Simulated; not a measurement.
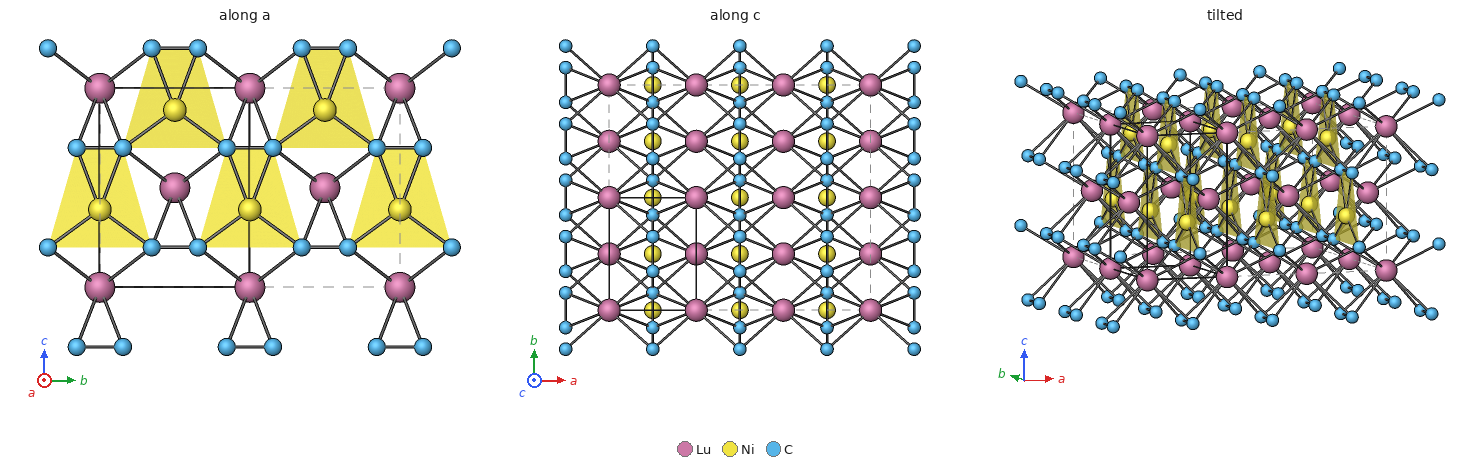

This polyhedral model is shown along the a axis, along the c axis and slightly off an axis. The solid frame is a single conventional unit cell within a 3×2×1 block. A few atoms beyond the faces are included. Cell: a = 3.448 Å, b = 4.457 Å, c = 5.914 Å, α = 90.00°, β = 90.00°, γ = 90.00°.

Describe the crystal.

Formula: LuNiC2. Space group Amm2 (No. 38), lattice base-centred orthorhombic. The cell holds 8 atoms (2 Lu, 2 Ni, 4 C), Z = 2. Each Lu atom is coordinated by eight C at about 2.6 Å. The Ni atoms are each bonded to four C at about 1.9 to 2.0 Å. The neighbours of C are four Lu, two Ni and one C (about 2.6 Å to Lu, 1.9 to 2.0 Å to Ni, 1.4 Å to C). The bonds build a three-dimensional framework.

Origin of the cell: a structure listed in the Materials Project. Earlier steps of the study may have refined or changed the cell and positions. It was the input of a calculation with the program.

At this level of theory the cell isn't at rest (compressed, at 4 GPa), so its distances can differ from those at equilibrium, the more so the softer the solid.

Run time: the run behind this (4 atoms in its input) took 6.2 min on one thread (processor not recorded). The command was `dft run input.yaml --threads 1 --pin off --max-ram 3072MiB --backend cpu --events-out ev --progress --plain --runs-dir out`. The program was a development build.
